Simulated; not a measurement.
## PtTe₂: single-point calculation

PtTe₂ (slab, 12 atoms in the cell), computed with DFT PBE+D3(BJ), scalar-relativistic, plane waves, PAW, no spin polarisation.

The structure derives from an entry of the Crystallography Open Database. Figures and captions count atoms from 1; the log counts them from 0 in places.

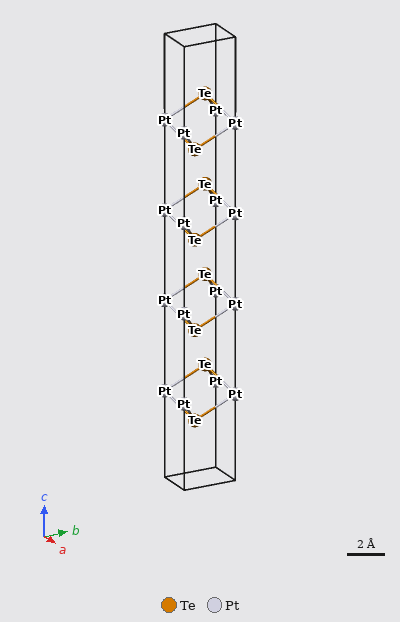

Fig. 1: The structure as given in the input (ball-and-stick view of the cell of the calculation, with the vacuum cut short, seen slightly off an axis). An atom can appear more than once, as a periodic image.

### Summary

| quantity | value |
| --- | --- |
| outcome | converged |
| electrons treated | 200 |
| free energy | −105942.1925 eV |
| work function, top face | 4.41 eV |
| work function, bottom face | 4.41 eV |
| Fermi energy | −4.406 eV |
| gap on the k-point mesh | none (metallic) |
| work function (upper face) | 4.41 eV |
| largest force (length of the vector) | 0.226 eV/Å |
| hardware | 8 threads of Arm Neoverse V2, 112 GiB of memory available, shared host |
| wall time | 7.8 s (CPU time 59 s) |
| peak memory | 3.3 GiB |

### Remarks

Spin–orbit coupling is left out, which matters for Pt.

### Input file
```yaml
crystal:
  lattice:
    - [4.0520213434, 0.0, 0.0]
    - [-2.0260106717, 3.5091534201, 0.0]
    - [0.0, 0.0, 62.006987826]
  atoms:
    - { symbol: Te, position: [0.6666666667, 0.3333333333, 0.354826895] }
    - { symbol: Pt, position: [0.0, 0.0, 0.3767734615] }
    - { symbol: Te, position: [0.3333333333, 0.6666666667, 0.398720028] }
    - { symbol: Te, position: [0.6666666667, 0.3333333333, 0.4369779206] }
    - { symbol: Pt, position: [0.0, 0.0, 0.4589244872] }
    - { symbol: Te, position: [0.3333333333, 0.6666666667, 0.4808710537] }
    - { symbol: Te, position: [0.6666666667, 0.3333333333, 0.5191289463] }
    - { symbol: Pt, position: [0.0, 0.0, 0.5410755128] }
    - { symbol: Te, position: [0.3333333333, 0.6666666667, 0.5630220794] }
    - { symbol: Te, position: [0.6666666667, 0.3333333333, 0.601279972] }
    - { symbol: Pt, position: [0.0, 0.0, 0.6232265385] }
    - { symbol: Te, position: [0.3333333333, 0.6666666667, 0.645173105] }
  periodic: [true, true, false]
basis:
  ecutwfc: 420
kpoints:
  mp_grid: { grid: [6, 6, 1] }
hamiltonian:
  xc: pbe
  dispersion: d3bj
scf:
  occupations: { method: gaussian, width: 0.1 }
output:
  forces: true
  stress: true
  eigenvalues: true
```

Launched with:
```bash
dft run input.yaml --threads 8 --pin off --max-ram 22528MiB --backend cpu --events-out ev --progress --plain --runs-dir out
```

### Output
```
Engine: dft, aarch64-unknown-linux-gnu
Pseudopotentials: kind: paw
Pseudopotential: Te, paw, valence charge 16, recommended cutoff 420 eV (normal), Te.paw
Pseudopotential: Pt, paw, valence charge 18, recommended cutoff 420 eV (normal), Pt.paw
Functional definition: PBE
  parameter kappa = 0.804
  parameter beta = 0.06672455060314922
  exchange = pbe_x(kappa = kappa, mu = beta*pi^2/3)
  correlation = pbe_c(beta = beta)
Crystal: 12 atoms, lattice volume = 881.688 Å³
Basis set: ecut = 420 eV, 17247 PW (Γ), exchange–correlation on 60×60×864 points (8 copies of the dense FFT grid, shifted against one another)
Bands: 120, of which v1, the nominal top of the filled ones, is band 100 counted from 1 (99 counted from 0)
Symmetry: 12 space group operations
Space group: P-3m1 (ITA 164), of the structure as read, at distance tolerance 9.6e-5 Å
k-points: 7 of 36
Non-local potential: Te, projectors of the file, l = 0: 2, l = 1: 2, l = 2: 2, l = 3: 2
Non-local potential: Pt, projectors of the file, l = 0: 3, l = 1: 2, l = 2: 2, l = 3: 1
PAW form: soft (Blöchl's): semilocal exchange-correlation on the pseudo side does not see the compensation charge
PAW one-centre angular grid: Te, 590 points (default); XC on 64 Gauss nodes
PAW one-centre angular grid: Pt, 590 points (default); XC on 64 Gauss nodes
Initial density: superposition of atomic densities (neutral atoms: chi_scale 0, normalization atom), corrected by the library's trained network
Initial wavefunctions: pseudopotential atomic-orbital guess
Functional: x = pbe(κ = 0.804, μ = 0.2195149727645171), c = pbe(β = 0.06672455060314922)
SCF iter   1: F=—  HF=-105942.209647 eV  |F-HF|=—  |Δ(HF+E_count)|=         —  Δρ=1.86e-3  dr2=3.17e-2  ethr=1.77e-3  ⟨swp⟩=13.1  Hψ=5158  notcnv=0  defer=28
preconditioner: auto → LDOS  [metal: Δε(μ)=0.052 eV  Ē_g=8.706 eV  σ=0.100 eV  W_gap=0.29  n_scr=180 (ndim 8)  ℏωp=11.7 eV  f_vac=0.654  D(μ)=5.84/eV (n_scr^D=20)  β→1.0]
SCF iter   2: F=—  HF=-105942.194621 eV  |F-HF|=—  |Δ(HF+E_count)|=   1.50e-2  Δρ=8.55e-4  dr2=1.38e-2  ethr=1.58e-5  ⟨swp⟩=3.4  Hψ=2011  notcnv=0  defer=68
SCF iter   3: F=—  HF=-105942.192109 eV  |F-HF|=—  |Δ(HF+E_count)|=   2.51e-3  Δρ=3.26e-4  dr2=1.55e-3  ethr=6.88e-6  ⟨swp⟩=3.0  Hψ=1580  notcnv=0  defer=68
SCF iter   4: F=—  HF=-105942.191962 eV  |F-HF|=—  |Δ(HF+E_count)|=   1.47e-4  Δρ=1.15e-4  dr2=3.00e-4  ethr=7.77e-7  ⟨swp⟩=3.0  Hψ=1608  notcnv=0  defer=68
SCF iter   5: F=—  HF=-105942.191983 eV  |F-HF|=—  |Δ(HF+E_count)|=   2.14e-5  Δρ=3.67e-5  dr2=5.71e-5  ethr=1.50e-7  ⟨swp⟩=2.7  Hψ=1269  notcnv=0  defer=68
SCF iter   6: F=—  HF=-105942.192477 eV  |F-HF|=—  |Δ(HF+E_count)|=   4.94e-4  Δρ=1.09e-5  dr2=6.92e-6  ethr=2.85e-8  ⟨swp⟩=2.6  Hψ=1152  notcnv=0  defer=68
SCF iter   7: F=—  HF=-105942.192480 eV  |F-HF|=—  |Δ(HF+E_count)|=   2.52e-6  Δρ=4.50e-6  dr2=3.51e-7  ethr=3.46e-9  ⟨swp⟩=2.3  Hψ=1162  notcnv=0  defer=66
SCF iter   8: F=—  HF=-105942.192481 eV  |F-HF|=—  |Δ(HF+E_count)|=   7.63e-7  Δρ=1.31e-6  dr2=1.03e-7  ethr=5.00e-11  ⟨swp⟩=23.9  Hψ=5998  notcnv=0
SCF iter   9: F=-105942.192481 eV  HF=-105942.192481 eV  |F-HF|=4.89e-8  |Δ(HF+E_count)|=   3.92e-8  Δρ=5.29e-7  dr2=2.31e-9  ethr=5.00e-11  ⟨swp⟩=6.6  Hψ=2443  notcnv=0
SCF 1 converged in 9 iterations: F = -105942.192481 eV  dr2 = 2.31e-9
  greatest PAW one-centre occupation: 1.000 electrons in one spin orbital (limit 2), on the Pt atom at site 10 (counted from 0), in its partial waves of l = 0
SCF converged after 9 iterations
Free energy (F): -105942.192481 eV
Harris-Foulkes:  -105942.192481 eV  (|F-HF|=4.89e-8)
Internal energy: -105942.163852 eV  (E = F + TS)
E sigma→0 (E₀):  -105942.178166 eV
Entropy (-TS):   -0.028629 eV (-2.386 meV/atom)
Fermi energy:    -4.405842 eV
--- Per-component energies (eV) ---
  E_band       = -6414.667476
  E_kinetic    = 4003.189167
  E_local      = -2254997.681522  (includes V_loc(G=0)·N_el)
  E_nonlocal   = -1685.850062
  E_hartree    = 1126257.255991
  E_xc         = -2046.065787
  E_vxc        = -2050.833296  (∫ρ·V_xc dr)
  E_paw        = -75117.085429  (= ΣΔE_a)
  E_vpaw       = -4197.991947  (= ΣTr[D̂ρ^β])
  E_aug_tail   = -0.000568  (compensation charges beyond the density's cutoff)
  E_ewald      = 1097650.121195
  E_disp       = -6.046838  (pairwise vdW)
  E_smearing   = -0.028629  (= −TS)
  E_closure    = 0.000000  (closes the sum)
  Σ components = -105942.192481   (vs F -105942.192481, Δ=0.00e0)
--- Forces (eV/Å), atoms counted from 1 ---
  atom   1  Te    -0.00000000     0.00000000    -0.13424961
  atom   2  Pt     0.00000000     0.00000000     0.22623363
  atom   3  Te    -0.00000000     0.00000000    -0.11424826
  atom   4  Te     0.00000000    -0.00000000     0.04330115
  atom   5  Pt     0.00000000     0.00000000    -0.02705308
  atom   6  Te    -0.00000000     0.00000000    -0.10286931
  atom   7  Te     0.00000000    -0.00000000     0.10286931
  atom   8  Pt     0.00000000    -0.00000000     0.02705308
  atom   9  Te    -0.00000000     0.00000000    -0.04330115
  atom  10  Te     0.00000000    -0.00000000     0.11424826
  atom  11  Pt    -0.00000000    -0.00000000    -0.22623363
  atom  12  Te     0.00000000    -0.00000000     0.13424961
  max |Σ_I F_I| component: 8.33e-17 eV/Å
--- 2D stress c σ (N/m, compression-positive) ---
       -1.457165      -0.000000      -0.000000
       -0.000000      -1.457165      -0.000000
        0.000000       0.000000       0.000000
  P = ½ c Tr σ = -1.4572 N/m
--- Band table (eV; the first three rows and the last of 7) ---
  k-point 0: bands = ["-103.4815", "-103.4815", "-103.4767", "-103.4767", "-57.7378", "-57.7378", "-57.7378", "-57.7378", "-57.7367", "-57.7367", "-57.7367", "-57.7367", "-57.6550", "-57.6549", "-57.6418", "-57.6418", "-41.9954", "-41.9954", "-41.9946", "-41.9946", "-41.9889", "-41.9889", "-41.9875", "-41.9875", "-41.9853", "-41.9853", "-41.9828", "-41.9828", "-41.9812", "-41.9744", "-41.9685", "-41.9685", "-41.9631", "-41.9631", "-41.9606", "-41.9606", "-41.9599", "-41.9599", "-41.9569", "-41.9569", "-41.9569", "-41.9569", "-41.9465", "-41.9465", "-41.9465", "-41.9465", "-41.6968", "-41.6968", "-41.6968", "-41.6968", "-41.6614", "-41.6614", "-41.6614", "-41.6614", "-41.6478", "-41.6478", "-18.4148", "-18.1785", "-17.8162", "-17.4595", "-16.6375", "-16.0218", "-15.4347", "-15.0212", "-10.8988", "-10.2685", "-10.0337", "-10.0337", "-9.9796", "-9.9796", "-9.9072", "-9.9072", "-9.8995", "-9.8995", "-9.5384", "-8.9744", "-8.1370", "-8.1370", "-8.1164", "-8.1164", "-8.0743", "-8.0743", "-8.0726", "-8.0726", "-7.0362", "-6.9595", "-6.8337", "-6.3000", "-6.0994", "-5.6566", "-5.6566", "-5.3912", "-5.3912", "-5.0537", "-5.0537", "-5.0260", "-4.8770", "-4.8770", "-4.0756", "-3.4096", "-3.4096", "-3.2213", "-2.9559", "-2.9559", "-2.5201", "-2.5201", "-2.2437", "-2.2437", "-1.6689 (-1.6689°)", "-1.2929 (-1.2929°)", "-0.8502 (-0.8503°)", "-0.7231 (-0.7235°)", "-0.4846 (-0.4857°)", "-0.2303 (-0.2306°)", "0.0215 (-0.0135°?)", "0.2628", "0.5223", "0.7271", "0.7587", "0.7587"]
  k-point 1: bands = ["-103.4815", "-103.4815", "-103.4767", "-103.4767", "-57.7385", "-57.7385", "-57.7380", "-57.7380", "-57.7374", "-57.7374", "-57.7369", "-57.7369", "-57.6549", "-57.6549", "-57.6418", "-57.6418", "-41.9953", "-41.9944", "-41.9944", "-41.9942", "-41.9894", "-41.9888", "-41.9875", "-41.9868", "-41.9852", "-41.9846", "-41.9844", "-41.9822", "-41.9781", "-41.9746", "-41.9687", "-41.9676", "-41.9628", "-41.9628", "-41.9614", "-41.9605", "-41.9598", "-41.9594", "-41.9576", "-41.9575", "-41.9568", "-41.9566", "-41.9466", "-41.9466", "-41.9459", "-41.9459", "-41.6968", "-41.6968", "-41.6960", "-41.6960", "-41.6617", "-41.6617", "-41.6614", "-41.6614", "-41.6474", "-41.6474", "-18.1243", "-17.8977", "-17.5487", "-17.1834", "-16.5081", "-15.9604", "-15.4755", "-15.1671", "-10.7120", "-10.5004", "-10.3639", "-9.9197", "-9.9184", "-9.8745", "-9.8476", "-9.7633", "-9.7438", "-9.5100", "-9.1608", "-9.0049", "-8.5896", "-8.4529", "-8.3725", "-8.3344", "-8.3286", "-8.2590", "-8.1935", "-8.1801", "-7.4706", "-7.3946", "-7.2616", "-7.1839", "-6.2140", "-6.1085", "-5.9845", "-5.9379", "-5.6871", "-5.4747", "-5.4086", "-5.3294", "-5.1613", "-5.0558", "-4.7114", "-4.1620", "-3.7698", "-3.6405", "-3.5051", "-3.2081", "-3.0676", "-2.6728", "-2.5063", "-2.3169", "-1.0976 (-1.0976°)", "-0.6233 (-0.6233°)", "-0.4014 (-0.4016°)", "-0.3106 (-0.3112°)", "-0.1907 (-0.1917°)", "-0.0091 (-0.0098°)", "0.2738 (0.2681°)", "0.5926", "0.7481", "0.8476", "1.0025", "1.1213"]
  k-point 2: bands = ["-103.4814", "-103.4814", "-103.4767", "-103.4767", "-57.7400", "-57.7400", "-57.7389", "-57.7389", "-57.7384", "-57.7384", "-57.7373", "-57.7373", "-57.6548", "-57.6548", "-57.6417", "-57.6417", "-41.9949", "-41.9942", "-41.9936", "-41.9934", "-41.9890", "-41.9885", "-41.9878", "-41.9866", "-41.9849", "-41.9844", "-41.9828", "-41.9808", "-41.9757", "-41.9750", "-41.9689", "-41.9654", "-41.9628", "-41.9621", "-41.9621", "-41.9606", "-41.9600", "-41.9590", "-41.9589", "-41.9585", "-41.9564", "-41.9563", "-41.9467", "-41.9467", "-41.9446", "-41.9446", "-41.6968", "-41.6968", "-41.6945", "-41.6945", "-41.6622", "-41.6622", "-41.6613", "-41.6613", "-41.6466", "-41.6466", "-17.3480", "-17.1654", "-16.8902", "-16.5161", "-16.2133", "-15.8847", "-15.6462", "-15.5413", "-10.9627", "-10.6640", "-10.4393", "-10.2737", "-10.1427", "-9.9581", "-9.7381", "-9.6803", "-9.6377", "-9.5166", "-9.4622", "-9.1599", "-9.1167", "-8.6789", "-8.4506", "-8.3968", "-8.3169", "-8.2723", "-8.1729", "-8.1440", "-7.8388", "-7.7499", "-7.6507", "-7.5270", "-7.3158", "-7.0305", "-6.8347", "-6.7581", "-6.6073", "-6.5696", "-6.4446", "-6.2133", "-5.9993", "-5.9492", "-5.3040", "-4.7217", "-4.3268", "-3.9311", "-3.8351", "-3.3070", "-3.2109", "-2.6359", "-2.5238", "-2.1328", "-1.1616", "-0.9646", "-0.6767", "-0.5062 (-0.5062°)", "0.1643 (0.1643°)", "0.3180 (0.3180°)", "0.4331 (0.4331°)", "0.7248 (0.7241°)", "0.8284 (0.8272°)", "1.3621 (1.3525°?)", "1.7450", "1.7874"]
  k-point 6: bands = ["-103.4814", "-103.4814", "-103.4767", "-103.4767", "-57.7399", "-57.7399", "-57.7399", "-57.7399", "-57.7388", "-57.7388", "-57.7388", "-57.7388", "-57.6547", "-57.6547", "-57.6416", "-57.6416", "-41.9985", "-41.9959", "-41.9909", "-41.9909", "-41.9876", "-41.9876", "-41.9874", "-41.9846", "-41.9846", "-41.9828", "-41.9821", "-41.9797", "-41.9797", "-41.9709", "-41.9709", "-41.9640", "-41.9635", "-41.9609", "-41.9609", "-41.9604", "-41.9604", "-41.9600", "-41.9600", "-41.9582", "-41.9569", "-41.9564", "-41.9454", "-41.9454", "-41.9451", "-41.9451", "-41.6953", "-41.6953", "-41.6949", "-41.6949", "-41.6621", "-41.6621", "-41.6616", "-41.6616", "-41.6460", "-41.6460", "-16.1955", "-16.1955", "-16.1566", "-16.1566", "-16.1196", "-16.1196", "-15.7738", "-15.7738", "-11.0541", "-10.8078", "-10.4708", "-10.4304", "-10.4304", "-10.2293", "-10.2268", "-10.2268", "-9.9983", "-9.9983", "-9.6446", "-9.6446", "-8.6120", "-8.6120", "-8.5075", "-8.5075", "-8.4437", "-8.4099", "-8.4099", "-8.3563", "-8.3563", "-8.0368", "-7.9851", "-7.8306", "-7.8228", "-7.5980", "-7.0170", "-7.0170", "-6.9711", "-6.8158", "-6.8158", "-6.5100", "-6.5100", "-6.4503", "-6.1753", "-6.1753", "-4.4376", "-4.4376", "-3.7713", "-3.7713", "-2.8877", "-2.8877", "-2.0798", "-2.0798", "-1.5435", "-0.7413", "0.2357", "1.0974", "1.9390", "1.9390", "2.1671 (2.1671°)", "2.2734 (2.2734°)", "2.3379", "2.5048", "2.5048", "2.5660"]
  ° read free of the cell's end (the report's vacuum.weakly_bound_levels)
  °? not known for the slab's own: over its row's bound_up_to_ev there, or no deeper under its free states than its continued_xc_part_ev in size
```

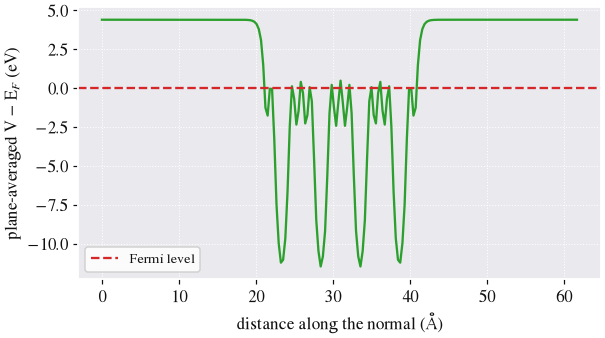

Fig. 2: Plane average of the electrostatic potential energy of an electron across the cell, from the Fermi level. The vacuum level lies 4.41 eV above the Fermi level.

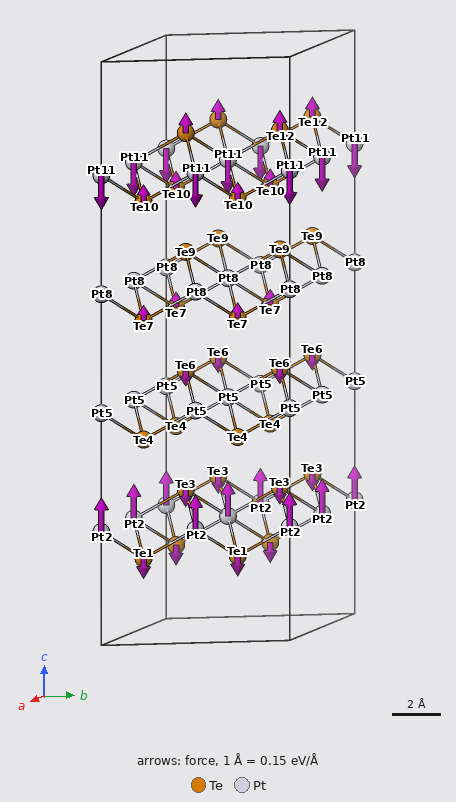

Fig. 3: Forces on the atoms as pink arrows (ball-and-stick view of the 2 × 2 repeat of the cell, with the vacuum cut short, seen slightly off an axis; atoms are numbered from 1 in the order of the input). The largest act on Pt2, Pt11 (0.23 eV/Å); Te1, Te12 (0.13 eV/Å); Te3, Te10 (0.11 eV/Å); Te6, Te7 (0.10 eV/Å). The geometry is not a stationary point of this energy.
